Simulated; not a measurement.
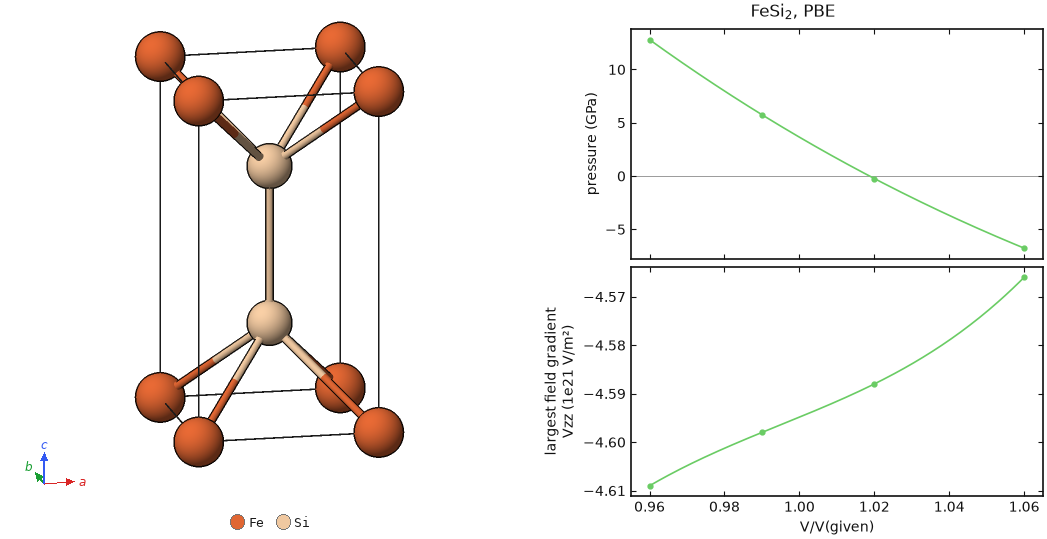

Figure. Pressure and largest field gradient Vzz against V/V(given) for FeSi₂, space group P4/mmm (No. 123). The conventional cell is drawn beside the plot.

V(given) is 12.31 Å³/atom.

The pressure falls from 12.8 GPa at V/V(given) 0.96 to −6.8 GPa at 1.06, and changes sign near 1.02. The largest field gradient Vzz rises from −4.609 1e21 V/m² at V/V(given) 0.96 to −4.566 1e21 V/m² at 1.06.

Computed with an electronic-structure code: periodic Kohn-Sham DFT of a crystal at fixed atoms, scaled to the stated factor times the given cell; pressure positive in compression. Level: PBE, collinear spin. The state reached is without moments.

method frozen-core PAW; relativity scalar; k mesh 14×14×7; occupations Fermi–Dirac; smearing width 0.08 eV; wave cutoff 420 eV; PAW set soft_2.

Cell as given: a = 2.684 Å, b = 2.684 Å, c = 5.128 Å, α = 90.00°, β = 90.00°, γ = 90.00°; 3 atoms.

Limits of the calculation: no gap: field gradients move with the k mesh; the moment on Fe can depend on the start; the atomic fractions, and in a volume scan the shape, are frozen while scaling, which makes layered, chain and framework solids too stiff.

Timing: 4 timed runs behind this (inputs of 3 atoms) took 21 to 30 s of wall time each, on one thread of Arm Neoverse V1. Launch command: `dft run input.yaml --threads 1 --pin off --max-ram 6144MiB --backend cpu --events-out ev --progress --plain --runs-dir out`. The hosts were shared with other jobs. The program was a development build.
